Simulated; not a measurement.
# What a change does: single-point calculation on La2Fe2S2O3

System: La2Fe2S2O3 (I4/mmm, 9 atoms in the cell).
Method of run A: DFT PBE+U, scalar-relativistic, plane waves, PAW, Ueff = 4 eV on Fe d, spin-polarised.

The structure derives from a Materials Project entry. Text and figures count atoms from 1; the logs count them from 0 in places.

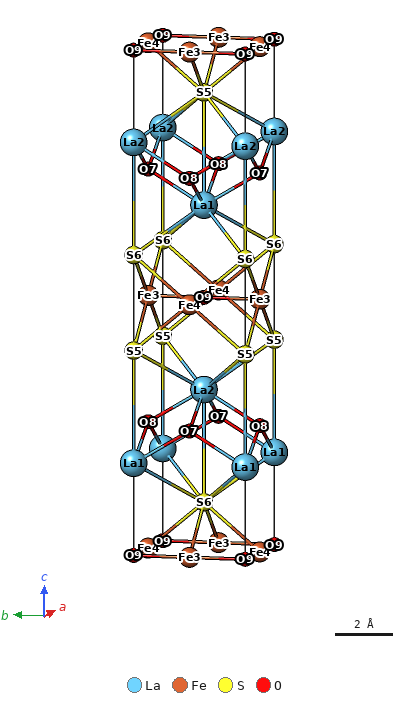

The structure as given in the input (ball-and-stick view of the cell 2 times as large as that of the calculation, set on its symmetry axes, seen at an oblique angle; atoms are numbered from 1 in the order of the input).

The input, run A:
```yaml
crystal:
  lattice:
    - [-2.0473715523, 2.0473715523, 9.0488405705]
    - [2.0473715523, -2.0473715523, 9.0488405705]
    - [2.0473715523, 2.0473715523, -9.0488405705]
  atoms:
    - { symbol: La, position: [0.1825158412, 0.1825158412, 0.0] }
    - { symbol: La, position: [0.8174841588, 0.8174841588, 0.0] }
    - { symbol: Fe, position: [0.5, 0.0, 0.5], spin: 4.0 }
    - { symbol: Fe, position: [0.0, 0.5, 0.5], spin: -4.0 }
    - { symbol: S, position: [0.4055041953, 0.4055041953, 0.0] }
    - { symbol: S, position: [0.5944958047, 0.5944958047, 0.0] }
    - { symbol: O, position: [0.75, 0.25, 0.5] }
    - { symbol: O, position: [0.25, 0.75, 0.5] }
    - { symbol: O, position: [0.0, 0.0, 0.0] }
basis:
  ecutwfc: 420
  ecutrho_ratio: 4
kpoints:
  mp_grid: { grid: [6, 6, 6] }
hamiltonian:
  xc: pbe
  hubbard: { sites: [{ species: Fe, l: d, u_eff: 4.0 }] }
scf:
  occupations: { method: gaussian, width: 0.05 }
  lower_state_search: "off"
output:
  forces: true
  stress: true
  eigenvalues: true
  populations: true
  hubbard: { sites: [{ species: La, l: f }, { species: Fe, l: d }] }
magnetization:
  spin_polarized: true
checkpoint:
  read: start.run
  write: ck
  compress: false
  write_wavefunctions: false
  write_every: 100000
```

Command:
```bash
dft run input.yaml --threads 8 --pin off --max-ram 22528MiB --backend cpu --events-out ev --progress --plain --runs-dir out
```

Hardware: 8 threads of Arm Neoverse V1, 24 GiB of memory available, shared host.

Output, shortened to warnings, some set-up lines, iterations and results (run A):
```
Basis set: ecut = 420 eV, 2947 PW (Γ), FFT grids on a1+a3, a2+a3, a3, exchange–correlation on 60×60×128 points (8 copies of the dense FFT grid, shifted against one another)
Symmetry: 8 space group operations
k-points: 46 of 216
Initial density: read from a saved state, or passed on in memory by an earlier SCF of this step, an earlier step, the calling program or the single point that the run made first
[...]
SCF iter   1: F=—  HF=-24975.954173 eV  |F-HF|=—  |Δ(HF+E_count)|=         —  Δρ=8.37e-6 (↑8.37e-6 ↓8.37e-6)  dr2=3.50e-7  dr2_m=3.17e-8  M=0.000 μB ∫|m|=7.541 μB  β_m=0.30  …
SCF iter   2: F=—  HF=-24975.954175 eV  |F-HF|=—  |Δ(HF+E_count)|=   2.10e-6  Δρ=5.76e-6 (↑5.76e-6 ↓5.76e-6)  dr2=1.30e-7  dr2_m=1.79e-8  M=0.000 μB ∫|m|=7.541 μB  β_m=0.56  …
SCF iter   3: F=-24975.954175 eV  HF=-24975.954175 eV  |F-HF|=5.19e-9  |Δ(HF+E_count)|=   5.97e-8  Δρ=1.91e-6 (↑1.90e-6 ↓1.91e-6)  dr2=1.19e-8  dr2_m=1.77e-9  M=0.000 μB …
SCF 1 converged in 3 iterations: F = -24975.954175 eV  dr2 = 1.19e-8
SCF converged after 3 iterations
Magnetization: 0.0000 μB (42.0000 up, 42.0000 down)
Absolute magnetization: 7.5433 μB (∫|ρ↑−ρ↓|, with the PAW one-centre terms)
Spin contamination: 3.9646 ħ² per cell (⟨S²⟩ above its minimum at these occupations)
Per-site moments (μB) at R_I (Å): [(2.0248299632990802e-11, 0.9833882810247407), (2.024829109158997e-11, 0.983388281024741), (3.3048317168426236, 0.8445407653237501), (-3.304831715248871, 0.8445407653237501), (-7.2742277332395954e-9, 1.1004059093997853), (-7.2742280809209975e-9, 1.100405909399785), …
Free energy (F): -24975.954175 eV
Harris-Foulkes:  -24975.954175 eV  (|F-HF|=5.19e-9)
Internal energy: -24975.954175 eV  (E = F + TS)
E sigma→0 (E₀):  -24975.954175 eV
Fermi energy:    11.076068 eV
--- Per-component energies (eV) ---
  E_band       = -718.566058
  E_kinetic    = 1803.034840
  E_local      = -9270.323064  (includes V_loc(G=0)·N_el)
  E_nonlocal   = 854.960514
  E_hartree    = 3911.246559
  E_xc         = -925.056315
  E_vxc        = -1049.190006  (∫ρ·V_xc dr)
  E_hubbard    = 1.580338  (on-site DFT+U / exact-exchange correction)
  E_vhub       = -22.072165  (the Hubbard potential's part of the band-sum identity)
  E_paw        = -15251.679901  (= ΣΔE_a)
  E_vpaw       = -857.476128  (= ΣTr[D̂ρ^β])
  E_aug_tail   = 0.008799  (compensation charges beyond the density's cutoff)
  E_ewald      = -6099.725947
  E_smearing   = -0.000000  (= −TS)
  E_closure    = -0.000000  (closes the sum)
  Σ components = -24975.954175   (vs F -24975.954175, Δ=0.00e0)
--- Forces (eV/Å), atoms counted from 1 ---
  atom   1  La     0.00000000     0.00000000     0.00110796
  atom   2  La     0.00000000     0.00000000    -0.00110796
  atom   3  Fe     0.00000000     0.00000000     0.00000000
  atom   4  Fe     0.00000000     0.00000000     0.00000000
  atom   5  S      0.00000000     0.00000000    -0.01075639
  atom   6  S      0.00000000     0.00000000     0.01075639
  atom   7  O      0.00000000     0.00000000     0.00000003
  atom   8  O      0.00000000     0.00000000    -0.00000003
  atom   9  O      0.00000000     0.00000000     0.00000000
  max |Σ_I F_I| component: 1.73e-18 eV/Å
--- Stress (GPa, compression-positive) ---
       -0.805723       0.000000       0.000000
        0.000000      -0.805722       0.000000
        0.000000       0.000000       0.103113
  P = ⅓ Tr σ = -0.5028 GPa (-5.028 kbar)
Occupation matrices written to [file]
--- Löwdin populations: 9 sites ---
  site symbol       q [e]    m [muB]
     0     La     10.2011    -0.0000
     1     La     10.2011    -0.0000
     2     Fe     14.8906     3.6073
[...]
```

For run B the input was changed thus:
```diff
-    - [-2.0473715523, 2.0473715523, 9.0488405705]
-    - [2.0473715523, -2.0473715523, 9.0488405705]
-    - [2.0473715523, 2.0473715523, -9.0488405705]
+    - [-2.023877, 2.023877, 9.092222]
+    - [2.023877, -2.023877, 9.092222]
+    - [2.023877, 2.023877, -9.092222]
-    - { symbol: La, position: [0.1825158412, 0.1825158412, 0.0] }
-    - { symbol: La, position: [0.8174841588, 0.8174841588, 0.0] }
+    - { symbol: La, position: [0.181801, 0.181801, 0.0] }
+    - { symbol: La, position: [0.818199, 0.818199, 0.0] }
-    - { symbol: Fe, position: [0.0, 0.5, 0.5], spin: -4.0 }
-    - { symbol: S, position: [0.4055041953, 0.4055041953, 0.0] }
-    - { symbol: S, position: [0.5944958047, 0.5944958047, 0.0] }
+    - { symbol: Fe, position: [0.0, 0.5, 0.5], spin: 4.0 }
+    - { symbol: S, position: [0.404915, 0.404915, 0.0] }
+    - { symbol: S, position: [0.595085, 0.595085, 0.0] }
```

What does this change do to the results?

With the same functional and potentials, run B lies 15.8 meV per atom higher. The gap on the mesh goes from 2.48 to 1.18 eV. The net moment of the cell goes from 0.00 to 8.00 μB. The pressure goes from −0.50 to 2.11 GPa. The largest force goes from 0.011 to 0.083 eV/Å. The volume per atom goes from 16.86 to 16.55 Å³. The irreducible k-points go from 46 to 30. The plane waves at Γ go from 2947 to 2915.

Output, shortened to warnings, some set-up lines, iterations and results (run B):
```
Basis set: ecut = 420 eV, 2915 PW (Γ), FFT grids on a1+a3, a2+a3, a3, exchange–correlation on 60×60×128 points (8 copies of the dense FFT grid, shifted against one another)
Symmetry: 16 space group operations
k-points: 30 of 216
Initial density: read from a saved state, or passed on in memory by an earlier SCF of this step, an earlier step, the calling program or the single point that the run made first
[...]
SCF iter   1: F=—  HF=-24975.812345 eV  |F-HF|=—  |Δ(HF+E_count)|=         —  Δρ=1.28e-5 (↑1.28e-5 ↓1.12e-5)  dr2=8.06e-7  dr2_m=7.67e-8  M=8.000 μB ∫|m|=8.028 μB  β_m=0.30  …
SCF iter   2: F=—  HF=-24975.812346 eV  |F-HF|=—  |Δ(HF+E_count)|=   1.21e-6  Δρ=9.47e-6 (↑9.47e-6 ↓7.12e-6)  dr2=2.82e-7  dr2_m=4.59e-8  M=8.000 μB ∫|m|=8.028 μB  β_m=0.55  …
SCF iter   3: F=-24975.812346 eV  HF=-24975.812346 eV  |F-HF|=1.21e-8  |Δ(HF+E_count)|=   7.13e-8  Δρ=3.96e-6 (↑2.60e-6 ↓3.96e-6)  dr2=2.33e-8  dr2_m=6.79e-9  M=8.000 μB …
SCF 1 converged in 3 iterations: F = -24975.812346 eV  dr2 = 2.33e-8
WARN: this result may not be the lowest state: it starts from a saved state, and a run that led to that state saw a lower one. See that run's warnings
SCF converged after 3 iterations
Magnetization: 8.0000 μB (46.0000 up, 38.0000 down)
Absolute magnetization: 8.0277 μB (∫|ρ↑−ρ↓|, with the PAW one-centre terms)
Spin contamination: 0.0191 ħ² per cell (⟨S²⟩ above its minimum at these occupations)
Per-site moments (μB) at R_I (Å): [(0.009796574465322817, 0.9791187066708331), (0.009796574465322653, 0.9791187066708331), (3.310421080435978, 0.8348492625), (3.310421080435977, 0.8348492625), (0.12278991524934485, 1.0980370164762112), (0.12278991524934489, 1.0980370164762108), …
Free energy (F): -24975.812346 eV
Harris-Foulkes:  -24975.812346 eV  (|F-HF|=1.21e-8)
Internal energy: -24975.812346 eV  (E = F + TS)
E sigma→0 (E₀):  -24975.812346 eV
Fermi energy:    10.835659 eV
--- Per-component energies (eV) ---
  E_band       = -696.547577
  E_kinetic    = 1806.515160
  E_local      = -9281.276818  (includes V_loc(G=0)·N_el)
  E_nonlocal   = 855.901245
  E_hartree    = 3926.624020
  E_xc         = -926.140637
  E_vxc        = -1050.682659  (∫ρ·V_xc dr)
  E_hubbard    = 1.573874  (on-site DFT+U / exact-exchange correction)
  E_vhub       = -22.083603  (the Hubbard potential's part of the band-sum identity)
  E_paw        = -15252.267812  (= ΣΔE_a)
  E_vpaw       = -858.169686  (= ΣTr[D̂ρ^β])
  E_aug_tail   = 0.008803  (compensation charges beyond the density's cutoff)
  E_ewald      = -6106.750182
  E_smearing   = -0.000000  (= −TS)
  E_closure    = -0.000000  (closes the sum)
  Σ components = -24975.812346   (vs F -24975.812346, Δ=0.00e0)
--- Forces (eV/Å), atoms counted from 1 ---
  atom   1  La    -0.00000000     0.00000000     0.04672481
  atom   2  La     0.00000000    -0.00000000    -0.04672481
  atom   3  Fe     0.00000000     0.00000000     0.00000000
  atom   4  Fe     0.00000000     0.00000000    -0.00000000
  atom   5  S     -0.00000000    -0.00000000     0.08265306
  atom   6  S     -0.00000000     0.00000000    -0.08265306
  atom   7  O      0.00000000     0.00000000     0.00000000
  atom   8  O     -0.00000000    -0.00000000     0.00000000
  atom   9  O     -0.00000000     0.00000000    -0.00000000
  max |Σ_I F_I| component: 1.39e-17 eV/Å
--- Stress (GPa, compression-positive) ---
        2.846389       0.000000       0.000000
        0.000000       2.846389      -0.000000
        0.000000       0.000000       0.634815
  P = ⅓ Tr σ = 2.1092 GPa (21.092 kbar)
Occupation matrices written to [file]
--- Löwdin populations: 9 sites ---
  site symbol       q [e]    m [muB]
[...]
```

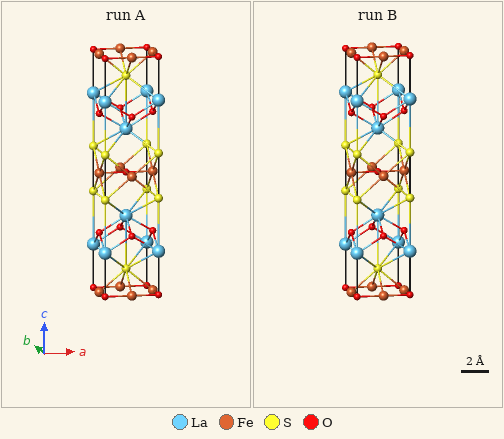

The two input geometries at one scale (ball-and-stick view of the cell 2 times as large as that of the calculation, set on its symmetry axes, seen slightly off an axis). The largest moves relative to the cell, 0.013 Å, are those of La atoms. By element the largest moves are La 0.013 Å, S 0.011 Å. O and Fe stay in place. The drawn cell changes as follows: a = b 4.095 → 4.048 Å (−1.1 %), c 18.098 → 18.184 Å (+0.5 %); the volume changes by −1.8 %. Among the contacts that change: La–S 3.305 → 3.268 Å, Fe–O 2.047 → 2.024 Å, La–S 4.036 → 4.057 Å, La–O 2.384 → 2.374 Å.

The two runs side by side:

```csv
quantity,run A,run B
outcome,converged,converged
free energy per atom (eV),−2775.1060,−2775.0903
gap on the mesh (eV),2.48,1.18
net moment of the cell (μB),0.00,8.00
absolute moment of the cell (μB),7.54,8.03
pressure (GPa),−0.50,2.11
volume per atom (Å³),16.86,16.55
largest force (eV/Å),0.011,0.083
irreducible k-points,46,30
plane waves at Γ,2947,2915
wall time (shared host),11 s,7.6 s
```

For both runs: Warnings: no lower state was ruled out.
